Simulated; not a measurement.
**Two runs on Mg$_{3}$ZnO$_{4}$**

System: Mg$_{3}$ZnO$_{4}$ (8 atoms in the cell).
Method of run 1: DFT, PBE, plane waves, PAW, no spin polarisation.

The structure derives from a Materials Project entry. The geometry comes from this level: r2SCAN. Text and figures count atoms from 1; the logs count them from 0 in places.

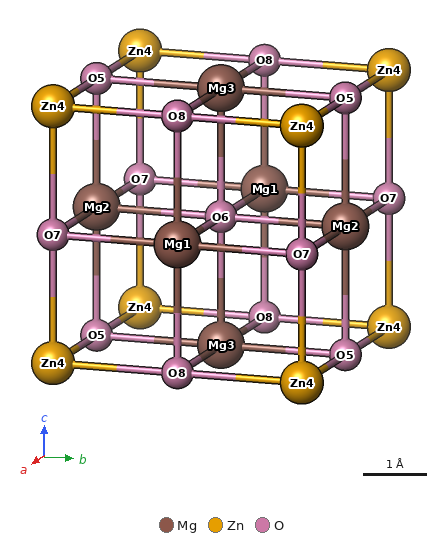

The structure (ball-and-stick view of the cell of the calculation, seen slightly off an axis; atoms are numbered from 1 in the order of the input). An atom can appear more than once, as a periodic image. Near neighbours in the periodic cell (some may lie outside the picture): Mg has 6 O at 2.11 Å; Zn has 6 O at 2.11 Å; O has 4 Mg at 2.11 Å and 2 Zn at 2.11 Å; O has 6 Mg at 2.11 Å.

**The input, run 1**
```yaml
crystal:
  lattice:
    - [4.2226153002, 0.0, 0.0]
    - [0.0, 4.2226153002, 0.0]
    - [0.0, 0.0, 4.2226153002]
  atoms:
    - { symbol: Mg, position: [0.0, 0.5, 0.5] }
    - { symbol: Mg, position: [0.5, 0.0, 0.5] }
    - { symbol: Mg, position: [0.5, 0.5, 0.0] }
    - { symbol: Zn, position: [0.0, 0.0, 0.0] }
    - { symbol: O, position: [0.5, 0.0, 0.0] }
    - { symbol: O, position: [0.5, 0.5, 0.5] }
    - { symbol: O, position: [0.0, 0.0, 0.5] }
    - { symbol: O, position: [0.0, 0.5, 0.0] }
kpoints:
  mp_grid: { grid: [6, 6, 6] }
  band_path:
    path:
      - [0.0, 0.0, 0.0]
      - [0.0, 0.5, 0.0]
      - [0.5, 0.5, 0.0]
      - [0.5, 0.5, 0.5]
      - [0.161458, -0.5, -0.5]
    npoints: 1
hamiltonian:
  xc: pbe
scf:
  occupations: { method: fixed }
  n_extra_bands: 6
output:
  forces: true
  stress: true
  eigenvalues: true
```

Command:
```bash
dft run input.yaml --threads 2 --pin off --max-ram 3686MiB --backend cpu --events-out ev --progress --plain --runs-dir out
```

Hardware: 2 threads of Arm Neoverse V2, 24 GiB of memory available, shared host.

**Output, shortened to warnings, some set-up lines, iterations and results (run 1)**
```
Basis set: ecut = 420 eV, 1419 PW (Γ), exchange–correlation on 60×60×60 points (8 copies of the dense FFT grid, shifted against one another)
Symmetry: 48 space group operations
k-points: 20 of 216
Initial density: superposition of atomic densities (neutral atoms: chi_scale 0, normalization atom), corrected by the library's trained network
[...]
SCF iter   1: F=—  HF=-11368.943601 eV  |F-HF|=—  |Δ(HF+E_count)|=         —  Δρ=1.49e-3  dr2=7.41e-4  ethr=1.77e-3  ⟨swp⟩=4.8  Hψ=2834  notcnv=0  defer=72
SCF iter   2: F=—  HF=-11368.943383 eV  |F-HF|=—  |Δ(HF+E_count)|=   2.19e-4  Δρ=4.35e-4  dr2=5.81e-5  ethr=1.12e-6  ⟨swp⟩=2.1  Hψ=1643  notcnv=0  defer=75
SCF iter   3: F=—  HF=-11368.943492 eV  |F-HF|=—  |Δ(HF+E_count)|=   1.09e-4  Δρ=3.75e-4  dr2=4.82e-5  ethr=8.80e-8  ⟨swp⟩=2.0  Hψ=1106  notcnv=0  defer=73
SCF iter   4: F=—  HF=-11368.942322 eV  |F-HF|=—  |Δ(HF+E_count)|=   1.17e-3  Δρ=8.32e-5  dr2=4.66e-6  ethr=7.30e-8  ⟨swp⟩=2.0  Hψ=1416  notcnv=0  defer=76
SCF iter   5: F=—  HF=-11368.942325 eV  |F-HF|=—  |Δ(HF+E_count)|=   2.90e-6  Δρ=3.26e-5  dr2=7.79e-7  ethr=7.06e-9  ⟨swp⟩=2.0  Hψ=1078  notcnv=0  defer=77
SCF iter   6: F=—  HF=-11368.942325 eV  |F-HF|=—  |Δ(HF+E_count)|=   1.70e-7  Δρ=2.61e-5  dr2=4.60e-7  ethr=1.18e-9  ⟨swp⟩=2.0  Hψ=1408  notcnv=0  defer=77
SCF iter   7: F=-11368.942325 eV  HF=-11368.942325 eV  |F-HF|=4.04e-8  |Δ(HF+E_count)|=   1.21e-7  Δρ=8.61e-6  dr2=3.71e-8  ethr=1.52e-10  ⟨swp⟩=8.6  Hψ=3839  notcnv=0
SCF 1 converged in 7 iterations: F = -11368.942325 eV  dr2 = 3.71e-8
NSCF: frozen V_eff on 5 k-points
SCF converged after 7 iterations
Free energy (F): -11368.942325 eV
Harris-Foulkes:  -11368.942325 eV  (|F-HF|=4.04e-8)
Internal energy: -11368.942325 eV  (E = F + TS)
E sigma→0 (E₀):  -11368.942325 eV
Fermi energy:    9.529374 eV
--- Per-component energies (eV) ---
  E_band       = -793.932890
  E_kinetic    = 1074.998441
  E_local      = -6518.285900  (includes V_loc(G=0)·N_el)
  E_nonlocal   = 1097.979604
  E_hartree    = 2366.485860
  E_xc         = -526.376779
  E_vxc        = -550.552020  (∫ρ·V_xc dr)
  E_paw        = -3342.532423  (= ΣΔE_a)
  E_vpaw       = -631.065646  (= ΣTr[D̂ρ^β])
  E_aug_tail   = 0.009550  (compensation charges beyond the density's cutoff)
  E_ewald      = -5521.220679
  E_smearing   = -0.000000  (= −TS)
  E_closure    = -0.000000  (closes the sum)
  Σ components = -11368.942325   (vs F -11368.942325, Δ=0.00e0)
--- Forces (eV/Å), atoms counted from 1 ---
  atom   1  Mg     0.00000000    -0.00000000     0.00000000
  atom   2  Mg     0.00000000    -0.00000000    -0.00000000
  atom   3  Mg     0.00000000    -0.00000000    -0.00000000
  atom   4  Zn    -0.00000000     0.00000000     0.00000000
  atom   5  O      0.00000000    -0.00000000     0.00000000
  atom   6  O      0.00000000    -0.00000000     0.00000000
  atom   7  O      0.00000000    -0.00000000    -0.00000000
  atom   8  O      0.00000000    -0.00000000     0.00000000
  max |Σ_I F_I| component: 1.27e-28 eV/Å
--- Stress (GPa, compression-positive) ---
        6.165086      -0.000000       0.000000
        0.000000       6.165086       0.000000
        0.000000       0.000000       6.165086
  P = ⅓ Tr σ = 6.1651 GPa (61.651 kbar)
```

The input of run 2 differs as follows (lines with − go, lines with + come):
```diff
-  xc: pbe
+  xc: r2scan
```

How does run 2 compare with run 1?

The total energies belong to different methods, so their difference says nothing on which is more stable or more accurate. The gap on the mesh goes from 2.34 to 3.05 eV. The pressure goes from 6.17 to 0.01 GPa. The functional changes from PBE to r2SCAN. The number of SCF iterations is the same. The default cutoff goes from 420 to 500 eV with the change. The plane waves at Γ go from 1419 to 1935. On the same kind of shared host run 2 took about 2.2 times as long.

**Output, shortened to warnings, some set-up lines, iterations and results (run 2)**
```
Basis set: ecut = 500 eV, 1935 PW (Γ), exchange–correlation on 128×128×128 points (64 copies of the dense FFT grid, shifted against one another)
Symmetry: 48 space group operations
k-points: 20 of 216
Initial density: superposition of atomic densities (neutral atoms: chi_scale 0, normalization atom), corrected by the library's trained network
[...]
SCF iter   1: F=—  HF=-11389.500987 eV  |F-HF|=—  |Δ(HF+E_count)|=         —  Δρ=1.53e-2  dr2=8.65e-2  dr2_τ=2.58e-1  ethr=1.77e-3  ⟨swp⟩=4.9  Hψ=2925  notcnv=0  defer=69
SCF iter   2: F=—  HF=-11389.755211 eV  |F-HF|=—  |Δ(HF+E_count)|=   2.54e-1  Δρ=5.78e-3  dr2=1.83e-2  dr2_τ=8.68e-4  ethr=1.31e-4  ⟨swp⟩=2.4  Hψ=1581  notcnv=0  defer=73
SCF iter   3: F=—  HF=-11389.752627 eV  |F-HF|=—  |Δ(HF+E_count)|=   2.58e-3  Δρ=4.02e-3  dr2=5.55e-3  dr2_τ=4.38e-4  ethr=2.77e-5  ⟨swp⟩=2.0  Hψ=1133  notcnv=0  defer=75
SCF iter   4: F=—  HF=-11389.751944 eV  |F-HF|=—  |Δ(HF+E_count)|=   6.83e-4  Δρ=6.71e-4  dr2=1.81e-4  dr2_τ=3.34e-5  ethr=8.41e-6  ⟨swp⟩=2.0  Hψ=1160  notcnv=0  defer=75
SCF iter   5: F=—  HF=-11389.751976 eV  |F-HF|=—  |Δ(HF+E_count)|=   3.20e-5  Δρ=1.71e-4  dr2=1.28e-5  dr2_τ=1.40e-6  ethr=2.75e-7  ⟨swp⟩=2.0  Hψ=945  notcnv=0  defer=53
SCF iter   6: F=—  HF=-11389.751985 eV  |F-HF|=—  |Δ(HF+E_count)|=   9.22e-6  Δρ=1.01e-4  dr2=4.69e-6  dr2_τ=8.37e-7  ethr=1.93e-8  ⟨swp⟩=2.0  Hψ=1184  notcnv=0  defer=34
SCF iter   7: F=-11389.751984 eV  HF=-11389.751984 eV  |F-HF|=5.67e-8  |Δ(HF+E_count)|=   1.28e-6  Δρ=1.43e-5  dr2=9.73e-8  dr2_τ=1.59e-8  ethr=1.52e-10  ⟨swp⟩=9.8  Hψ=4438  …
SCF 1 converged in 7 iterations: F = -11389.751984 eV  dr2 = 9.73e-8
NSCF: frozen V_eff on 5 k-points
SCF converged after 7 iterations
Free energy (F): -11389.751984 eV
Harris-Foulkes:  -11389.751984 eV  (|F-HF|=5.67e-8)
Internal energy: -11389.751984 eV  (E = F + TS)
E sigma→0 (E₀):  -11389.751984 eV
Fermi energy:    9.175191 eV
--- Per-component energies (eV) ---
  E_band       = -862.913956
  E_kinetic    = 1077.547982
  E_local      = -6533.644850  (includes V_loc(G=0)·N_el)
  E_nonlocal   = 1100.970430
  E_hartree    = 2378.383873
  E_xc         = -506.543796
  E_vxc        = -605.321139  (∫ρ·V_xc dr)
  E_paw        = -3384.859942  (= ΣΔE_a)
  E_vpaw       = -697.597739  (= ΣTr[D̂ρ^β])
  E_aug_tail   = 0.004004  (compensation charges beyond the density's cutoff)
  E_vtau       = 38.357584  (kinetic-family band-sum trace: ∫τ·v_τ [+ j·A + Jᵃ·Aᵃ] dr)
  E_ewald      = -5521.220679
  E_core_change = -0.389007  (= ΣΔE_core)
  E_smearing   = -0.000000  (= −TS)
  E_closure    = 0.000000  (closes the sum)
  Σ components = -11389.751984   (vs F -11389.751984, Δ=0.00e0)
--- Forces (eV/Å), atoms counted from 1 ---
  atom   1  Mg     0.00000000     0.00000000     0.00000000
  atom   2  Mg    -0.00000000    -0.00000000     0.00000000
  atom   3  Mg    -0.00000000    -0.00000000    -0.00000000
  atom   4  Zn    -0.00000000     0.00000000    -0.00000000
  atom   5  O     -0.00000000    -0.00000000    -0.00000000
  atom   6  O      0.00000000    -0.00000000     0.00000000
  atom   7  O      0.00000000     0.00000000     0.00000000
  atom   8  O      0.00000000     0.00000000     0.00000000
  max |Σ_I F_I| component: 6.26e-29 eV/Å
--- Stress (GPa, compression-positive) ---
        0.009889       0.000000       0.000000
       -0.000000       0.009889       0.000000
       -0.000000       0.000000       0.009889
  P = ⅓ Tr σ = 0.0099 GPa (0.099 kbar)
```

**The two runs side by side**

| quantity | run 1 | run 2 |
| --- | --- | --- |
| outcome | converged | converged |
| free energy per atom (eV) | −1421.1178 | −1423.7190 |
| gap on the mesh (eV) | 2.34 | 3.05 |
| pressure (GPa) | 6.17 | 0.01 |
| largest force (eV/Å) | 0.000 | 0.000 |
| SCF iterations | 7 | 7 |
| irreducible k-points | 20 | 20 |
| plane waves at Γ | 1419 | 1935 |
| wall time (shared host) | 2.4 s | 5.2 s |

For run 1: The cell is under a pressure of 6.2 GPa at this level, so it is not at its volume of zero pressure.
